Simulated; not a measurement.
System: Cs₂KYCl₆.

Space group Fm-3m. The cell comes from a database of computed structures, not from a measurement.

The calculation's input:

```
crystal:
  lattice:
    - [0.0, 5.677466, 5.677466]
    - [5.677466, 0.0, 5.677466]
    - [5.677466, 5.677466, 0.0]
  atoms:
    - { symbol: K, position: [0.5, 0.5, 0.5] }
    - { symbol: Cs, position: [0.75, 0.75, 0.75] }
    - { symbol: Cs, position: [0.25, 0.25, 0.25] }
    - { symbol: "Y", position: [0.0, 0.0, 0.0] }
    - { symbol: Cl, position: [0.767081, 0.232919, 0.232919] }
    - { symbol: Cl, position: [0.232919, 0.232919, 0.767081] }
    - { symbol: Cl, position: [0.232919, 0.767081, 0.767081] }
    - { symbol: Cl, position: [0.232919, 0.767081, 0.232919] }
    - { symbol: Cl, position: [0.767081, 0.232919, 0.767081] }
    - { symbol: Cl, position: [0.767081, 0.767081, 0.232919] }
basis:
  ecutwfc: 420
  fft_grid_basis: typed
kpoints:
  mp_grid: { grid: [4, 4, 4] }
hamiltonian:
  xc: pbe
  pseudopotentials: { kind: paw }
scf:
  occupations: { method: gaussian, width: 0.05 }
output:
  forces: true
  stress: true
  eigenvalues: true
  bader: true
  write_density: true
  volumetric_format: npy
  elf: true
```

Command:

```sh
dft run input.yaml --threads 2 --pin off --max-ram 4096MiB --backend cpu --events-out ev --progress --plain --runs-dir out
```

The picture shows the conventional cell (a = 11.35 Å, b = 11.35 Å, c = 11.35 Å, α = 90.00°, β = 90.00°, γ = 90.00°).

Method: DFT PBE, scalar-relativistic, plane waves, PAW.

Predict the deformation density (crystal less neutral atoms): where will charge gather?

Cl–Y (2.64 Å): Δρ is +0.06 e/Å³ at the midpoint.
Cl–K (3.03 Å): Δρ is +0.006 e/Å³ at the midpoint, so little or no bond charge builds up halfway.
Over the whole cell, outside the masked cores, the largest gain, 0.11 e/Å³, lies 0.8 Å from a chlorine nucleus, and the largest loss, 0.05 e/Å³, lies 1.2 Å from an yttrium nucleus.
The rearranged charge, half the integral of |Δρ|, is about 0.20 e an atom.
Bader charges: K +0.84, Cs +0.90, Y +2.11 and Cl −0.79 e.

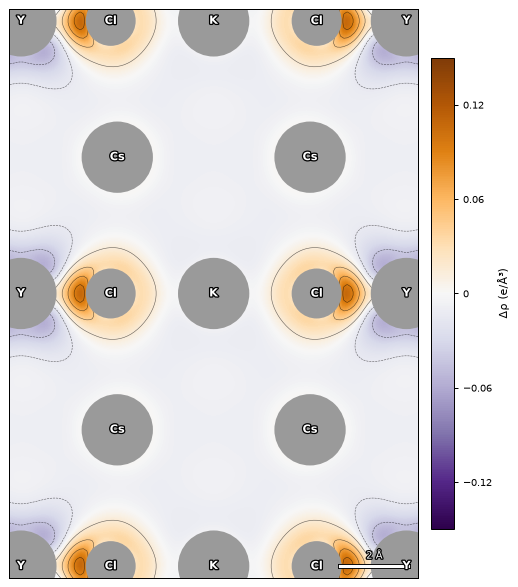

Computed deformation density: a map on the (110) plane of the conventional cell, with grey discs over the atomic cores.

Cores are masked to 1.0 Å (K), 1.0 Å (Cs), 1.0 Å (Y) and 0.7 Å (Cl).

Core electrons are frozen (PAW), so the fields are smoothed inside the atomic spheres.

Time and hardware: the run behind this (10 atoms in its input) needed 48 s of wall time on 2 threads of Arm Neoverse N1, with a peak memory of 0.68 GiB. The host was shared, and the program was a development build.
